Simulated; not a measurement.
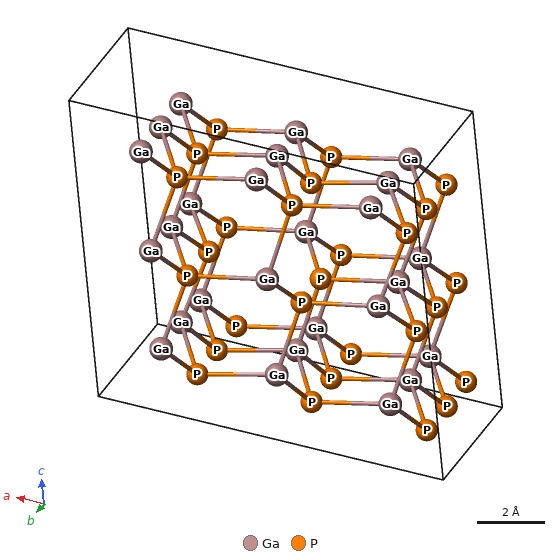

This ball-and-stick model is shown from a general direction. The edges of the supercell are marked. The host is GaP, in a cell of 54 sites, and the cell carries a charge of -2.

> Identify the point defect.

A gallium vacancy. Around the empty site lie four P at about 2.3 Å.

The numbers come from DFT PBE, scalar-relativistic, plane waves, PAW, using an energy cutoff of 420 eV, a 1×1×1 k-point grid, Gaussian smearing of 0.01 eV, collinear spins.

> Does the defective cell carry a moment?

Yes, 1.0 μB in the cell.

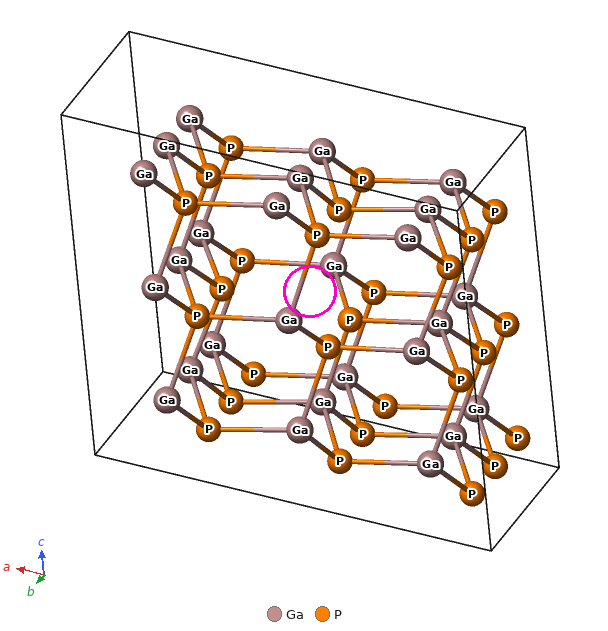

The same cell with a ring at the defect's site.

The atoms were relaxed in the host's cell with DFT PBE, scalar-relativistic, plane waves, PAW.

Time and hardware: the PBE relaxation behind this (53 atoms in its input) took 68 s of wall time on 4 threads of Arm Neoverse N1, with a peak memory of 2.1 GiB. The machine was shared, and the program was a development build.
